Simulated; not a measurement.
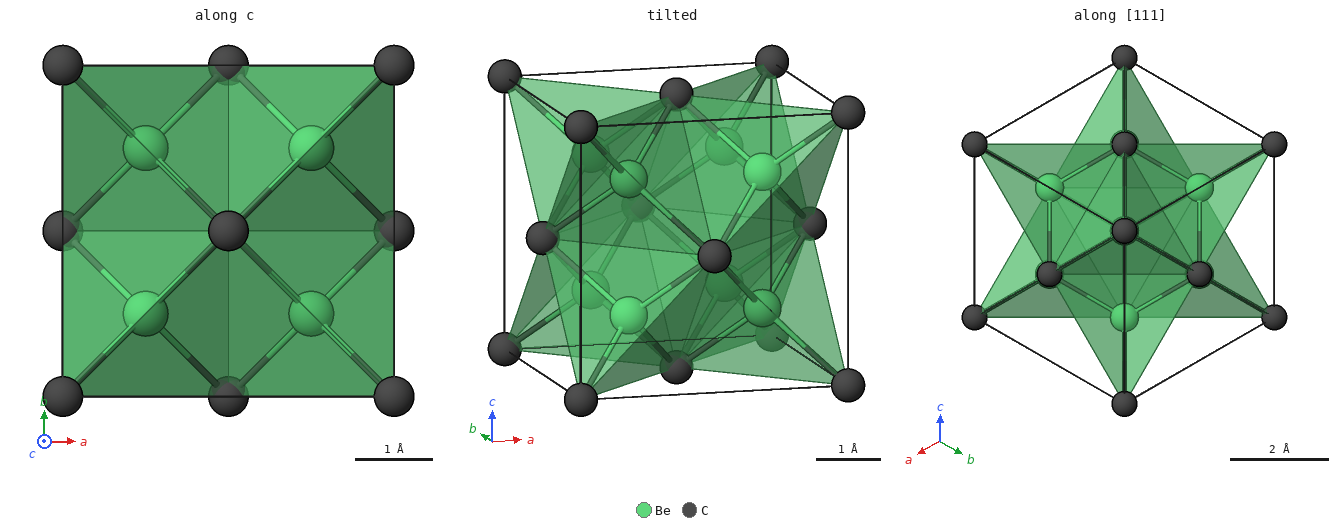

We look at a polyhedral model of the crystal along the c axis, slightly off an axis and along [111]. The lines enclose the conventional unit cell; boundary atoms appear with their images. Cell: a = 4.349 Å, b = 4.349 Å, c = 4.349 Å, α = 90.00°, β = 90.00°, γ = 90.00°.

Describe this structure.

The material is Be₂C. It is face-centred cubic, space group Fm-3m (No. 225). Prototype: antifluorite. Content of the cell: 8 Be, 4 C (Z = 4). The polyhedra are BeC4 tetrahedra; they share corners and edges. Each Be atom has four C in a tetrahedral arrangement at about 1.9 Å around it. C bonds to eight Be in a cubic arrangement at about 1.9 Å. The bonds build a three-dimensional framework.

Provenance: a structure as deposited in the Crystallography Open Database, scaled to 101.3 % of the listed volume; not relaxed. It was the input of a calculation with the program.

At this level of theory the cell isn't at rest (stretched, at -5 GPa), so its distances can differ from those at equilibrium, the more so the softer the solid.

The run behind this (3 atoms in its input, 3 SCF iterations) needed 18 s (wall time) on one thread (processor not recorded). The program was a development build.
